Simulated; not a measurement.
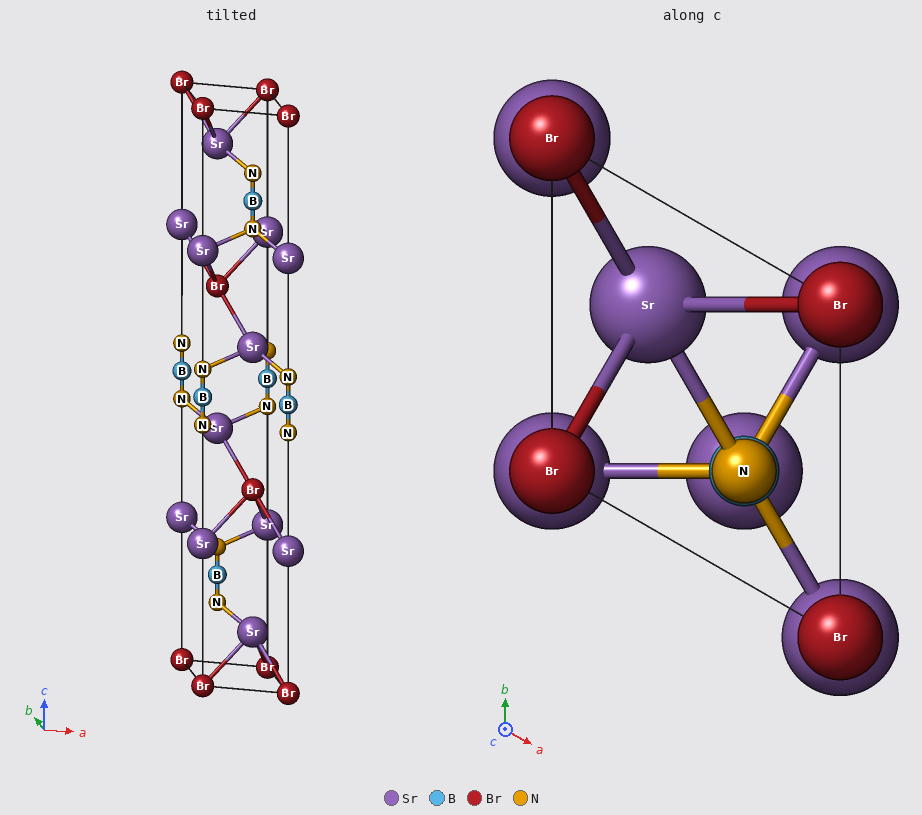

The image is a ball-and-stick drawing of a crystal, viewed slightly off an axis and along the c axis. The box is the conventional unit cell; atoms on or close to its faces, edges and corners are drawn wherever they repeat.

Sr$_{2}$BBrN$_{2}$, space group R-3m (No. 166), a = 4.121 Å, b = 4.121 Å, c = 27.977 Å, α = 90.00°, β = 90.00°, γ = 120.00°. Its origin is a structure listed in the Materials Project. The cell was then strained or its atoms displaced on purpose. An electronic-structure calculation with the program was run on it.

This one geometry was computed with an electronic-structure code (DFT, plane waves, PAW) at three levels of theory: PBE, HSE06 and r2SCAN. It was relaxed with r2SCAN and then strained.

Question: How does the band gap change with the level of theory?

Answer: PBE: a gap of 2.41 eV, indirect; r2SCAN: a gap of 2.79 eV, indirect; HSE06: a gap of 3.47 eV, indirect.

Question: Collect the results in a table.

Answer:
| level | cutoff (eV) | k-mesh of the run's cell | gap (eV) | pressure (GPa) |
| --- | --- | --- | --- | --- |
| PBE | 420 | 8×8×8 | 2.41 | -0.9 |
| HSE06 | 420 | 4×4×4 | 3.47 | -2.0 |
| r2SCAN | 500 | 8×8×8 | 2.79 | -2.1 |

Gaps are taken on the k-mesh, the band path or extra points of each run.

Wall times with 6 atoms in the input: PBE single point, 4.6 s; r2SCAN single point, 11 s; HSE06 single point, 82 s. They ran on 4 threads of Arm Neoverse V1. The times give a sense of scale, and aren't a controlled comparison. The hosts were shared, so the times are rough. The program was a development build.
